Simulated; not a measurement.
**Mending a single-point calculation on TiC**

System: TiC (2 atoms in the cell).
Method of the first run: DFT, PBEsol, plane waves, PAW.

The structure derives from an entry of the Crystallography Open Database. Text and figures count atoms from 1; the logs count them from 0 in places.

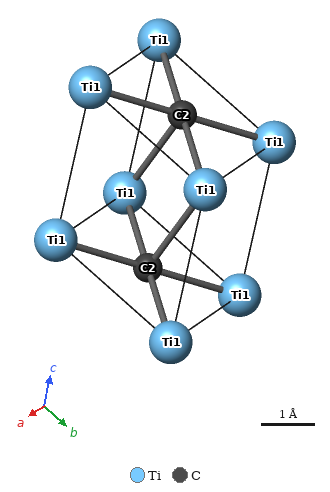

Fig. 1: The structure as given in the input (ball-and-stick view of the reduced cell, seen slightly off an axis; atoms are numbered from 1 in the order of the input). An atom can appear more than once, as a periodic image. Near neighbours in the periodic cell (some may lie outside the picture): Ti has 6 C at 2.11 to 2.16 Å; C has 6 Ti at 2.11 to 2.16 Å.

## The input, the first run
```yaml
crystal:
  lattice:
    - [2.9798974868, -5.0e-10, 5.36997e-05]
    - [-5.0e-10, 2.9798974868, 5.36997e-05]
    - [1.4899883015, 1.4899883015, 2.1646876088]
  atoms:
    - { symbol: Ti, position: [0.0, 0.0, 0.0] }
    - { symbol: C, position: [0.5, 0.5, 0.0] }
basis:
  ecutwfc: "30 meV"
kpoints:
  mp_grid: { grid: [12, 12, 16] }
hamiltonian:
  xc: pbesol
scf:
  occupations: { method: gaussian, width: 0.1 }
  max_iter: 100
output:
  forces: true
  eigenvalues: true
  stress: true
```

Launched with:
```bash
dft run input.yaml --threads 2 --pin off --max-ram 5120MiB --backend cpu --events-out ev --progress --plain --runs-dir out
```

Hardware: 2 threads of Intel Xeon @ 2.50GHz (Skylake/Cascade Lake), 32 GiB of memory available, shared host.

## Output (the first run)
```
Error: inconsistent input (basis.ecutwfc, kpoints): the smallest per-k basis holds n_pw = 0 plane waves (k-point 1, counted from 0 among those solved) but the deck needs at least 9 band(s) per channel, and no run solves more bands than the smallest per-k basis has plane waves; raise basis.ecutwfc until the smallest per-k basis, which caps the automatic band count, holds at least 9 plane waves
```

> Diagnose this run and give a change of the input that cures it.

This input holds a deliberate fault: a cutoff in the wrong unit (`basis.ecutwfc`). The program refused the input: “inconsistent input (basis.ecutwfc, kpoints): the smallest per-k basis holds n_pw = 0 plane waves (k-point 1, counted from 0 among those solved) but the deck needs at least 9 band(s) per channel, and no run solves more bands than the smallest per-k basis has plane waves …”

A run of the same system that converges differs from this input as follows (lines with − go, lines with + come):
```diff
-  ecutwfc: "30 meV"
+  ecutwfc: 420
-  max_iter: 100
```

## Output, shortened to warnings, some set-up lines, iterations and results (the second run)
```
Warning: 8 symmetry operations that the atoms keep within the bar at which the run's group was sought (crystal.symmetry.tolerance 1.0e-5, or twice it) were not taken beside the 4 unitary ones that the detection took (of a slab, those that keep its plane). If the more symmetric cell is meant, write the vectors of crystal.lattice to more decimals, or, with the positions in fractional coordinates, …
Basis set: ecut = 420 eV, 347 PW (Γ), exchange–correlation on 40×40×48 points (8 copies of the dense FFT grid, shifted against one another)
Symmetry: 4 space group operations
k-points: 632 of 2304
Initial density: superposition of atomic densities (neutral atoms: chi_scale 0, normalization atom), corrected by the library's trained network
[...]
SCF iter   1: F=—  HF=-2722.398181 eV  |F-HF|=—  |Δ(HF+E_count)|=         —  Δρ=1.06e-2  dr2=2.39e-2  ethr=1.77e-3  ⟨swp⟩=4.4  Hψ=37910  notcnv=0
SCF iter   2: F=—  HF=-2722.394605 eV  |F-HF|=—  |Δ(HF+E_count)|=   3.58e-3  Δρ=7.08e-3  dr2=1.18e-2  ethr=1.49e-4  ⟨swp⟩=1.0  Hψ=12641  notcnv=0
SCF iter   3: F=—  HF=-2722.392216 eV  |F-HF|=—  |Δ(HF+E_count)|=   2.39e-3  Δρ=6.34e-4  dr2=4.95e-5  ethr=7.36e-5  ⟨swp⟩=2.1  Hψ=9369  notcnv=0
SCF iter   4: F=—  HF=-2722.392199 eV  |F-HF|=—  |Δ(HF+E_count)|=   1.67e-5  Δρ=1.16e-4  dr2=1.00e-6  ethr=3.09e-7  ⟨swp⟩=3.0  Hψ=12683  notcnv=0
SCF iter   5: F=-2722.392200 eV  HF=-2722.392200 eV  |F-HF|=1.56e-9  |Δ(HF+E_count)|=   6.46e-7  Δρ=4.89e-6  dr2=3.15e-9  ethr=6.27e-9  ⟨swp⟩=2.4  Hψ=9667  notcnv=0
SCF iter   6: F=-2722.392200 eV  HF=-2722.392200 eV  |F-HF|=1.18e-11  |Δ(HF+E_count)|=  6.74e-10  Δρ=6.99e-7  dr2=4.97e-11  ethr=1.97e-11  ⟨swp⟩=1.5  Hψ=23145  notcnv=0
SCF 1 converged in 6 iterations: F = -2722.392200 eV  dr2 = 4.97e-11
SCF converged after 6 iterations
Free energy (F): -2722.392200 eV
Harris-Foulkes:  -2722.392200 eV  (|F-HF|=1.18e-11)
Internal energy: -2722.390789 eV  (E = F + TS)
E sigma→0 (E₀):  -2722.391495 eV
Entropy (-TS):   -0.001411 eV (-0.705 meV/atom)
Fermi energy:    15.574217 eV
--- Per-component energies (eV) ---
  E_band       = -95.474126
  E_kinetic    = 365.198567
  E_local      = -742.777187  (includes V_loc(G=0)·N_el)
  E_nonlocal   = 33.550667
  E_hartree    = 304.403260
  E_xc         = -147.309390
  E_vxc        = -184.724207  (∫ρ·V_xc dr)
  E_paw        = -1116.630613  (= ΣΔE_a)
  E_vpaw       = -175.528587  (= ΣTr[D̂ρ^β])
  E_aug_tail   = 0.000132  (compensation charges beyond the density's cutoff)
  E_ewald      = -1418.986710
  E_core_change = 0.160485  (= ΣΔE_core)
  E_smearing   = -0.001411  (= −TS)
  E_closure    = 0.000000  (closes the sum)
  Σ components = -2722.392200   (vs F -2722.392200, Δ=0.00e0)
--- Forces (eV/Å), atoms counted from 1 ---
  atom   1  Ti     0.00000000     0.00000000    -0.00000000
  atom   2  C      0.00000000     0.00000000    -0.00000000
  max |Σ_I F_I| component: 7.40e-32 eV/Å
--- Stress (GPa, compression-positive) ---
       12.851885      -0.048205      -0.000308
       -0.048205      12.851885      -0.000308
       -0.000308      -0.000308      -0.050790
  P = ⅓ Tr σ = 8.5510 GPa (85.510 kbar)
```

## The two runs side by side

```csv
quantity,the first run,the second run
outcome,refused,converged
free energy per atom (eV),–,−1361.1961
gap on the mesh (eV),–,0.00
pressure (GPa),–,8.55
volume per atom (Å³),–,9.61
largest force (eV/Å),–,0.000
SCF iterations,–,6
irreducible k-points,–,632
plane waves at Γ,–,347
```

Notes on the second run: Warnings of the run: near-symmetries of the structure were not used.
